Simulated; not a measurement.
# Cu$_{4}$O$_{3}$: what the fields show

The calculation's input:

```
crystal:
  lattice:
    - [-2.9185, 2.9185, 4.966]
    - [2.9185, -2.9185, 4.966]
    - [2.9185, 2.9185, -4.966]
  atoms:
    - { symbol: Cu, position: [0.875, 0.125, 0.75] }
    - { symbol: Cu, position: [0.875, 0.625, 0.75] }
    - { symbol: Cu, position: [0.375, 0.125, 0.25] }
    - { symbol: Cu, position: [0.875, 0.125, 0.25] }
    - { symbol: Cu, position: [0.375, 0.625, 0.75] }
    - { symbol: Cu, position: [0.375, 0.125, 0.75] }
    - { symbol: Cu, position: [0.875, 0.625, 0.25] }
    - { symbol: Cu, position: [0.375, 0.625, 0.25] }
    - { symbol: O, position: [0.2423, 0.2423, 0.0] }
    - { symbol: O, position: [0.9923, 0.4923, 0.5] }
    - { symbol: O, position: [0.5077, 0.0077, 0.5] }
    - { symbol: O, position: [0.7577, 0.7577, 0.0] }
    - { symbol: O, position: [0.5, 0.5, 0.0] }
    - { symbol: O, position: [0.25, 0.75, 0.5] }
hamiltonian:
  xc: r2scan
  pseudopotentials: { kind: paw }
basis:
  ecutwfc: 500
kpoints:
  mp_grid: { grid: [3, 3, 3] }
scf:
  occupations: { method: fermi_dirac, width: 0.05 }
  lower_state_search: "off"
output:
  forces: true
  stress: true
  write_density: true
  write_potential: true
  elf: true
  volumetric_format: npy
```

Run with:

```sh
dft run input.yaml --threads 4 --pin off --max-ram 9216MiB --backend cpu --events-out ev --progress --plain --runs-dir out
```

Below, planes, directions and counts refer to the conventional cell (a = 5.84 Å, b = 5.84 Å, c = 9.93 Å, α = 90.00°, β = 90.00°, γ = 90.00°).

Space group I4₁/amd; not relaxed (largest force 0.7 eV/Å); computed pressure about −3 GPa in this cell; computed without spin polarisation.

Theory: DFT, r2SCAN, PAW, plane waves, scalar-relativistic.

Core electrons are frozen (PAW), and the valence fields are smoothed inside the atomic spheres.

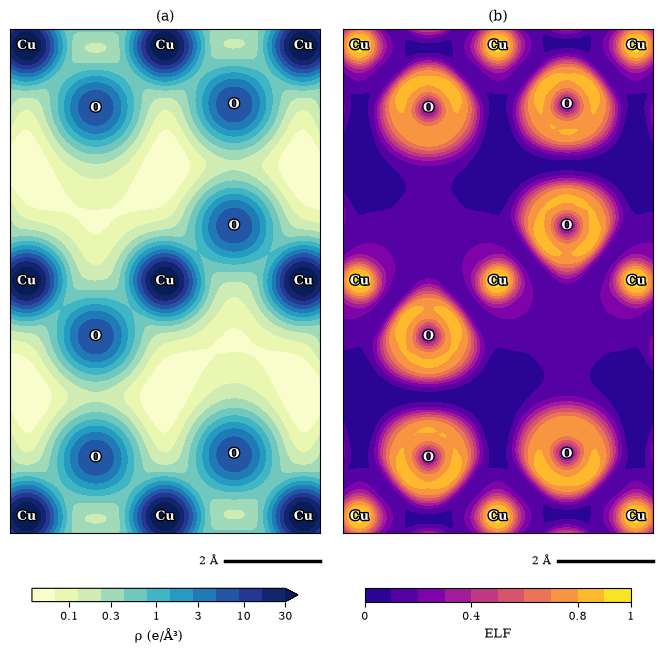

Figure 1. (a) valence electron density; (b) ELF on the (100) plane of the conventional cell.

Question: Interpret the plot.

Answer: Atoms in the plane: Cu and O. Cu–O (1.87 Å): ρ at the midpoint is about 0.78 e/Å³; the ELF peaks at about 0.85 in the valence shell of O, 0.6 Å from its nucleus, and is about 0.25 at the midpoint; no localised pair shows between them. Cu–O (1.92 Å): the density is about 0.7 e/Å³ at the midpoint; the ELF peaks at about 0.85 in the valence shell of O, 0.6 Å from its nucleus, and is about 0.20 at the midpoint; no localised pair shows between them. Cu–O (1.97 Å): the density is about 0.61 e/Å³ at the midpoint; the ELF peaks at about 0.85 in the valence shell of O, 0.6 Å from its nucleus, and is about 0.20 at the midpoint; no localised pair shows between them. Between the atoms the lowest density in this plane is 0.04 e/Å³. The features right at Cu lie inside the PAW spheres, where the map follows smoothed inner orbitals and isn't to be read closely.

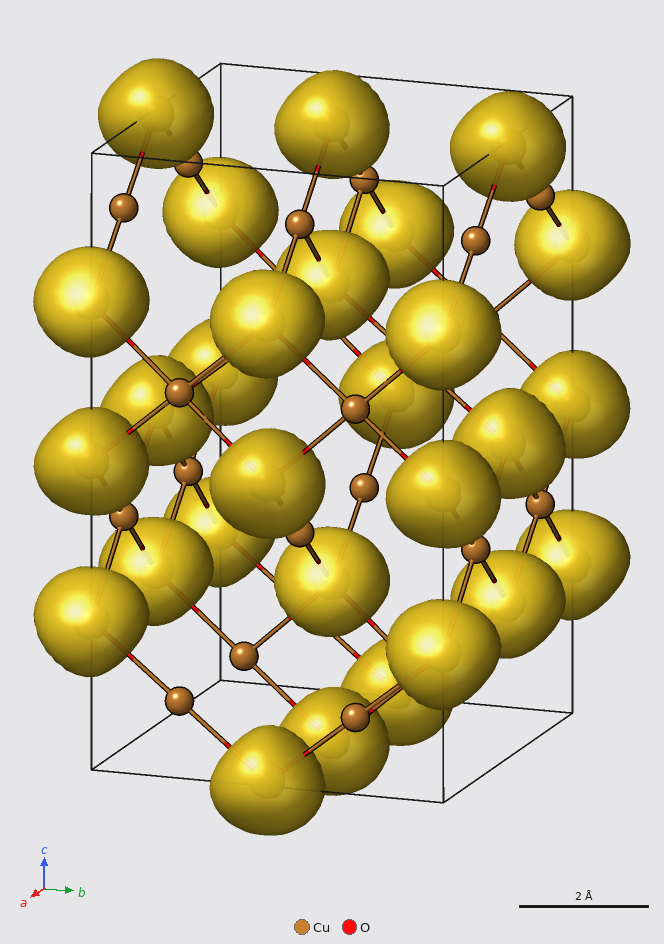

Figure 2. Isosurface of the ELF at 0.6 (yellow), seen slightly off an axis. Core shells and regions of very low density are left out. Sticks mark near contacts.

Question: What do the ELF domains correspond to?

Answer: The surface consists of twelve regions wrapped around O (the valence shell of each), counted in one cell of 28 atoms. Any copies at cell faces, edges or corners count once.

Question: Does the calculation give a band gap?

Answer: It has no gap at the Fermi level in this calculation; for some compounds with open d or f shells that is a failure of the functional, or of the magnetic order tried, and not a property.

Cost: the run behind this (14 atoms in its input) took 5.2 s (wall time) on 4 threads of Intel Xeon Platinum 8559C (Emerald Rapids), with a peak memory of 1.2 GiB. The host was shared, so the time is rough. The program was a development build.
